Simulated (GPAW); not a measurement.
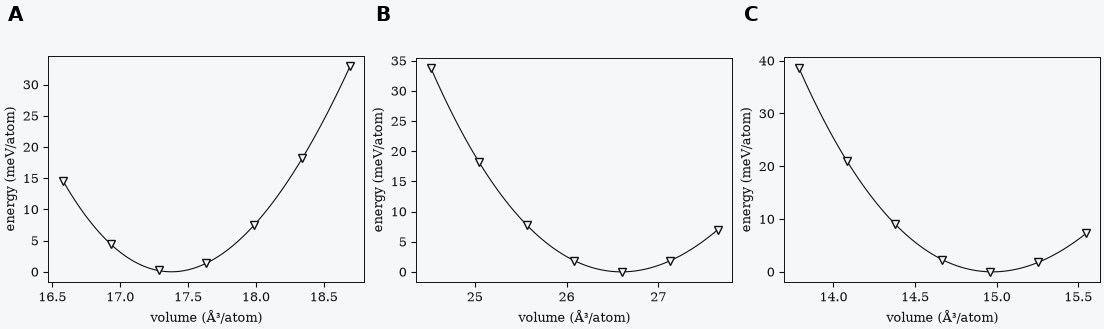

Each panel shows the energy against volume for one of these solids: PbS, Fm-3m (No. 225); Si, P6/mmm (No. 191); Ti, P6_3/mmc (No. 194).

How it was computed, with GPAW 26.7.0: PAW DFT in plane waves, on a grid or in atomic orbitals, no spin polarisation; energies at scaled volumes of the given cell, shape and fractions fixed, counted from the fit's minimum, third-order Birch-Murnaghan fit. Level: r2SCAN.

Q: Which panel belongs to which solid?

A: A is Ti (energy from 0.22 meV/atom to 32.93 meV/atom, V0 17.38 Å³/atom, B0 118 GPa); B is PbS (energy from 0.00 meV/atom to 33.81 meV/atom, V0 26.6 Å³/atom, B0 57.9 GPa); C is Si (energy from 0.00 meV/atom to 38.66 meV/atom, V0 14.97 Å³/atom, B0 113 GPa).

For PbS, limits of the calculation: the fit and the printed pressures may not fully agree, or the minimum may lie near the end of the range; spin-orbit coupling left out, heavy elements.

For Si, limits of the calculation: the fit and the printed pressures may not fully agree, or the minimum may lie near the end of the range; the atomic fractions, and in a volume scan the shape, are frozen while scaling, which makes layered, chain and framework solids too stiff.

For Ti, limits of the calculation: the fit and the printed pressures may not fully agree, or the minimum may lie near the end of the range; the atomic fractions, and in a volume scan the shape, are frozen while scaling, which makes layered, chain and framework solids too stiff.

Timing: 3 timed runs behind this (r2SCAN equation of state) needed 67 s to 7.8 min of wall time each, on 1 to 4 threads or MPI ranks of Arm Neoverse V1 or Arm Neoverse V2. The hosts were shared with other jobs.
